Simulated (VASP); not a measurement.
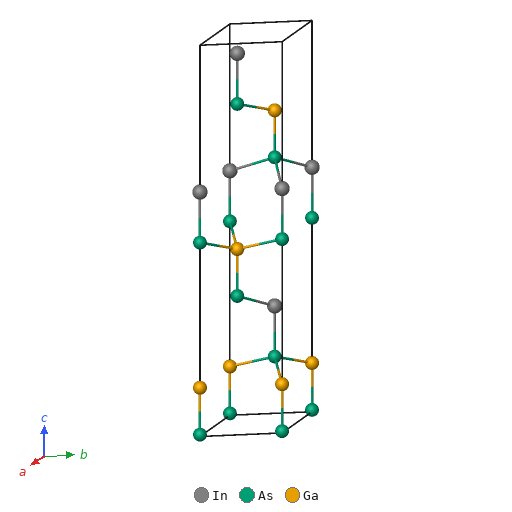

System: InGaAs₂, space group R3m (No. 160). The picture shows the conventional cell.

Input file:
```
SYSTEM = InGaAs2
PREC = Accurate
ENCUT = 520
EDIFF = 1E-7
ISMEAR = -1
SIGMA = 0.05
LREAL = .False.
LASPH = .True.
NELM = 80
ALGO = Normal
ISIF = 2
LWAVE = .False.
LCHARG = .False.
GGA = PS
NBANDS = 26
```

Launched with:
```bash
cat potpaw_PBE.64/In_d/POTCAR potpaw_PBE.64/As/POTCAR potpaw_PBE.64/Ga_d/POTCAR > POTCAR
mpirun -np 1 vasp_std > vasp.out
```

How it was computed, with VASP 6.6.1: plane-wave DFT, no spin polarisation; energies at scaled volumes of the given cell, shape and fractions fixed, counted from the fit's minimum, third-order Birch-Murnaghan fit. Level: PBEsol.

```tsv
setting	value
k mesh	7×7×7
occupations	Fermi–Dirac
smearing width	0.05 eV
potentials	VASP PAW PBE potentials, recommended
wave cutoff	520 eV
```

What does the calculation give for the energy and pressure against volume? The volume takes the values 25.11, 25.65, 26.18, 26.72, 27.25, 27.79, 28.32 Å³/atom.

A third-order Birch–Murnaghan fit gives V0 = 25.50 Å³/atom, B0 = 61.3 GPa and B′ = 4.8. The energy is 1.16 meV/atom at volume 25.11 Å³/atom and 48.65 meV/atom at 28.32 Å³/atom; the lowest computed point is at volume 25.65 Å³/atom (0.16 meV/atom). The pressure falls from 0.95 GPa at volume 25.11 Å³/atom to −5.02 GPa at 28.32 Å³/atom, and changes sign near 25.50 Å³/atom.

```
volume (Å³/atom)  energy (meV/atom)  pressure (GPa)
           25.11               1.16            0.95
           25.65               0.16           -0.37
           26.18               3.31           -1.54
           26.72              10.12           -2.57
           27.25              20.20           -3.49
           27.79              33.15           -4.30
           28.32              48.65           -5.02
```

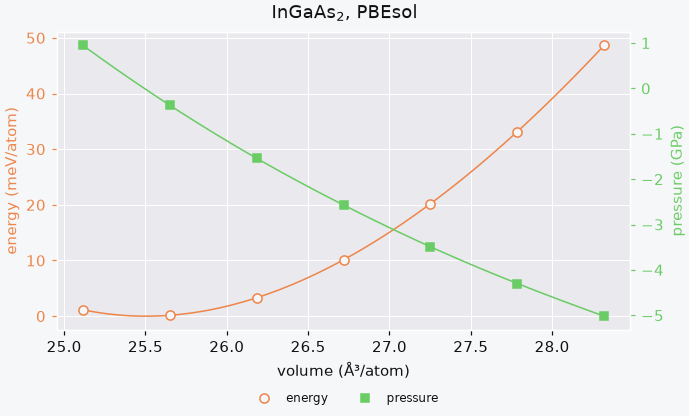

Note: the atomic fractions, and in a volume scan the shape, are frozen while scaling, which makes layered, chain and framework solids too stiff.

Wall-clock times with 4 atoms in the input: PBEsol equation of state (7 runs), 2.5 to 19 min each; PBEsol single point, 2.8 min. They ran on one MPI rank of Intel Xeon 6975P-C (Granite Rapids). The times give a sense of scale, and aren't a controlled comparison. The hosts were shared with other jobs, which can slow a run.
